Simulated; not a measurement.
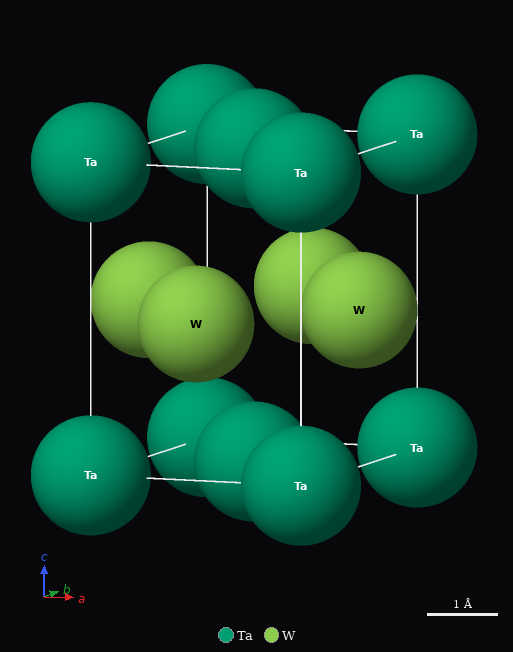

The starting point is a symmetric starting cell of TaW. A spheres-only model of the conventional cell (2 times the calculation's cell), seen slightly off an axis. Lengths and directions refer to the drawn axes.

Level of theory: DFT r2SCAN, scalar-relativistic, plane waves, PAW. Set-up: plane-wave cutoff 500 eV; k-point mesh 16 × 16 × 10; occupations gaussian; smearing width 0.1 eV; no spin polarisation.

Change: The cell is strained by +10.1 % along c, +2.5 % along a, −0.3 % along b (volume +12.5 %), the atoms keeping their fractional coordinates. No relaxation follows. The starting cell wasn't computed here and needn't be at equilibrium, so the pressure needn't be due to the change alone.

Q: What is the effect?

A: Near-neighbour distances before and after: Ta–W 2.778 → 2.989 Å, Ta–W 3.230 → 3.389 Å, W–W 2.816 → 2.833 Å, Ta–Ta 2.816 → 2.833 Å. The space group stays Cmmm (No. 65). The pressure is −23.9 GPa (not all of it need come from the change, since the unchanged cell can be under pressure at this level too). The principal stresses (compression positive) are −20.6 GPa along b, −21.8 GPa along a, −29.1 GPa along c. All forces vanish by symmetry.

The changed structure in the same view:

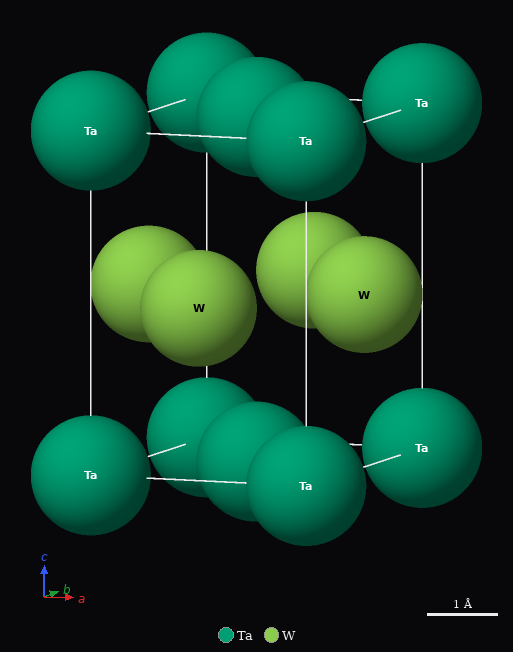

Cost: the r2SCAN single point behind this (2 atoms in its input) took 41 s on one thread (processor not recorded). The program was a development build.
